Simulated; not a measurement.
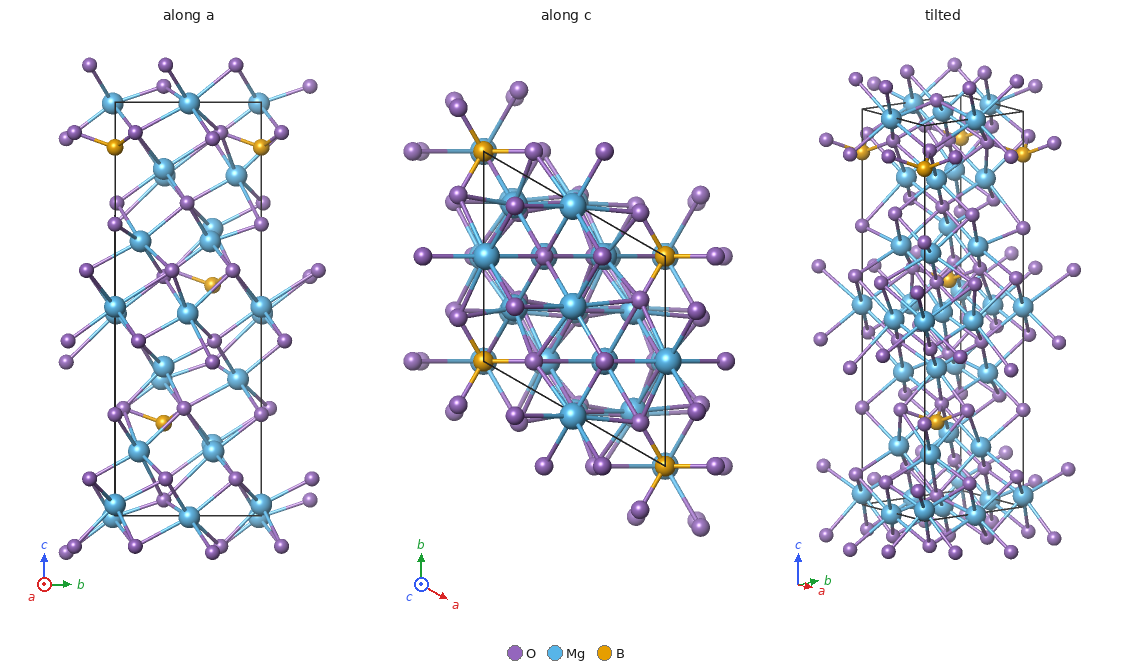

This ball-and-stick model is shown along the a axis, along the c axis and slightly off an axis. One drawn cell (a repeat of the simulation cell) is outlined, and atoms on its boundary appear in each equivalent place. A few atoms beyond the faces are included.

Sticks mark B–O up to 1.74 Å, Mg–O up to 2.55 Å (cut-off distances).

The composition is Mg8BO8.

How many neighbours does B have, and of what kind?

Three O in a trigonal pyramidal arrangement.

Describe the connectivity.

The bonds build a three-dimensional framework.

It goes back to a structure listed in the Materials Project, repeated into a supercell with a point defect put in. Later steps of the study changed the cell or its atoms. The atoms were relaxed in a fixed cell with the program, DFT PBEsol, scalar-relativistic, plane waves, PAW.

The PBEsol relaxation behind this (17 atoms in its input) needed 8.2 s of wall time on 4 threads of AMD EPYC 9R45 (Zen 5), with a peak memory of 0.62 GiB. The host was shared with other jobs. The program was a development build.
